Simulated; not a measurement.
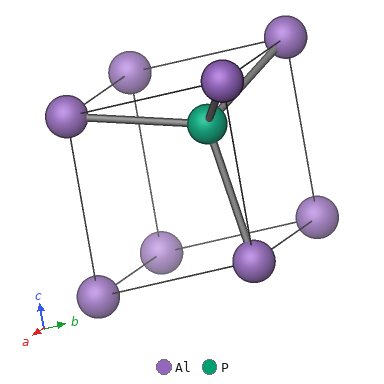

System: a slab cut from AlP (slab content Al₁₀P₁₁), space group F-43m (No. 216). The picture shows the bulk cell.

The given structure:
```yaml
crystal:
  lattice:
    - [0.00000, 2.73517, 2.73517]
    - [2.73517, 0.00000, 2.73517]
    - [2.73517, 2.73517, 0.00000]
  atoms:
    - { symbol: Al, position: [0.00000, 0.00000, 0.00000] }
    - { symbol: P, position: [0.75000, 0.75000, 0.75000] }
```

Method: spacing and rumpling of the atomic planes of a slab cut from the relaxed bulk cell along the Miller plane (conventional indices), bottom to top, after all atoms relax, plane waves with PAW datasets, Γ-centred k mesh. Level: PBEsol, no spin polarisation.

space group in which the indices count 216; Miller index h 2; Miller index k 1; Miller index l 0; top plane P; bottom plane P; planes 21; surface cell (1, 1); slab thickness as cut 12.23 Å; vacuum 15 Å; surface area 33.46 Å²; surface a 5.47 Å; surface b 6.7 Å; surface angle 114.1 °; slab atoms 21; wave cutoff 420 eV; k mesh 6×5×1; occupations Gaussian; smearing width 0.05 eV; boundary dipole corrected.

Predict the spacing change of each pair of planes. The cases: 1–2; 2–3; 3–4; 4–5; 5–6; 6–7; 7–8; 8–9; 9–10; 10–11; 11–12; 12–13; 13–14; 14–15; 15–16; 16–17; 17–18; 18–19; 19–20; 20–21.

The least value, −0.552 Å, is that of 19–20, and the largest, 0.206 Å, that of 1–2 and 20–21.

```tsv
pair of planes	spacing change (Å)	spacing to next (Å)	content of the two planes
1–2	0.206	0.818	P and Al
2–3	-0.549	0.063	Al and P
3–4	0.052	0.663	P and Al
4–5	0.007	0.618	Al and P
5–6	0.078	0.690	P and Al
6–7	0.077	0.689	Al and P
7–8	-0.143	0.469	P and Al
8–9	-0.005	0.607	Al and P
9–10	0.151	0.762	P and Al
10–11	-0.092	0.520	Al and P
11–12	-0.090	0.521	P and Al
12–13	0.149	0.761	Al and P
13–14	-0.005	0.607	P and Al
14–15	-0.142	0.469	Al and P
15–16	0.078	0.689	P and Al
16–17	0.073	0.685	Al and P
17–18	0.011	0.622	P and Al
18–19	0.053	0.664	Al and P
19–20	-0.552	0.059	P and Al
20–21	0.206	0.818	Al and P
```

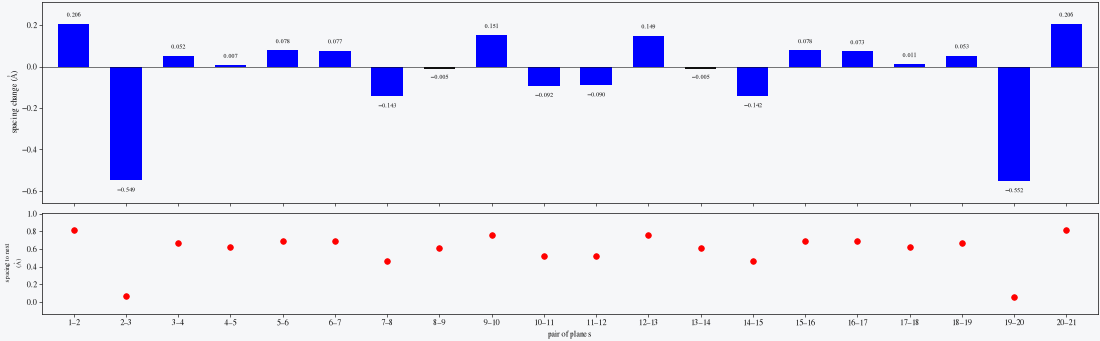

Caveats: polar or open-shell cut of an insulator, not reconstructed; the slab's middle relaxes too; xc potential rough in thin density.

Wall times: PBEsol cell relaxation (2 atoms), 11 s on one thread; PBEsol single point (2 runs, 2 to 21 atoms), 3.4 to 42 s each on 1 to 2 threads; PBEsol relaxation (21 atoms), 6.7 min on 2 threads. They ran on various Arm Neoverse and Intel Xeon processors. Launch command of the longest: `dft run input.yaml --threads 2 --pin off --max-ram 5120MiB --backend cpu --events-out ev --progress --plain --runs-dir out`. This isn't a like-for-like benchmark. The hosts were shared, and the program was a development build.
